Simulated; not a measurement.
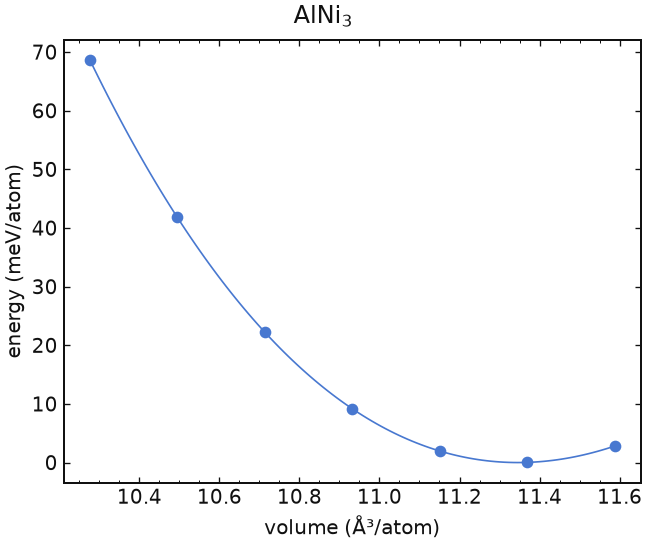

Plotted: energy against volume for AlNi₃, space group Pm-3m (No. 221).

Starting cell:
```
CELL_PARAMETERS angstrom
3.52305 0.00000 0.00000
0.00000 3.52305 0.00000
0.00000 0.00000 3.52305
ATOMIC_POSITIONS crystal
Ni 0.50000 0.50000 0.00000
Ni 0.50000 0.00000 0.50000
Ni 0.00000 0.50000 0.50000
Al 0.00000 0.00000 0.00000
```

Calculation: plane-wave DFT, collinear spins; energies at scaled volumes of the given cell, shape and fractions fixed, counted from the fit's minimum, third-order Birch-Murnaghan fit. Level: PBE, collinear spin.

```
       setting        value
        k mesh        8×8×8
   occupations  Fermi–Dirac
smearing width      0.05 eV
    potentials   built-in PAW
   wave cutoff       420 eV
density cutoff      1680 eV
```

This calculation gives: equilibrium volume 11.35 Å³/atom and bulk modulus 182 GPa.

Now the level changes from PBE to r2SCAN. The second calculation uses wave cutoff 500.0 eV. What happens?

The equilibrium volume falls from 11.35 to 10.96 Å³/atom (−3.4 %) and the bulk modulus rises from 182 to 202 GPa (+11 %).

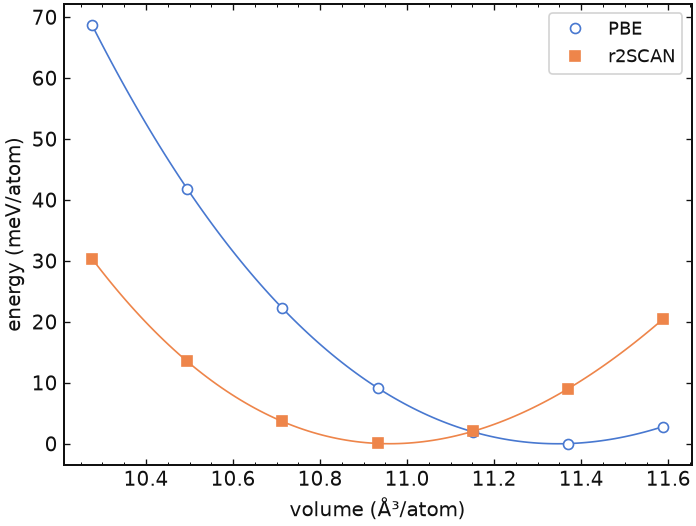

The two results together.

For r2SCAN, limits of the calculation: state may lie high.

V0 and the bulk modulus come from third-order Birch–Murnaghan fits.

Wall times with 4 atoms in the input: PBE single point (7 runs), 5.8 to 9.2 s each; r2SCAN single point (7 runs), 16 to 20 s each; PBE equation of state, 50 s; r2SCAN equation of state, 2.2 min. They ran on 2 threads of AMD EPYC 7R43 (Zen 3). The times give a sense of scale, and aren't a controlled comparison. The hosts were shared, and the program was a development build.
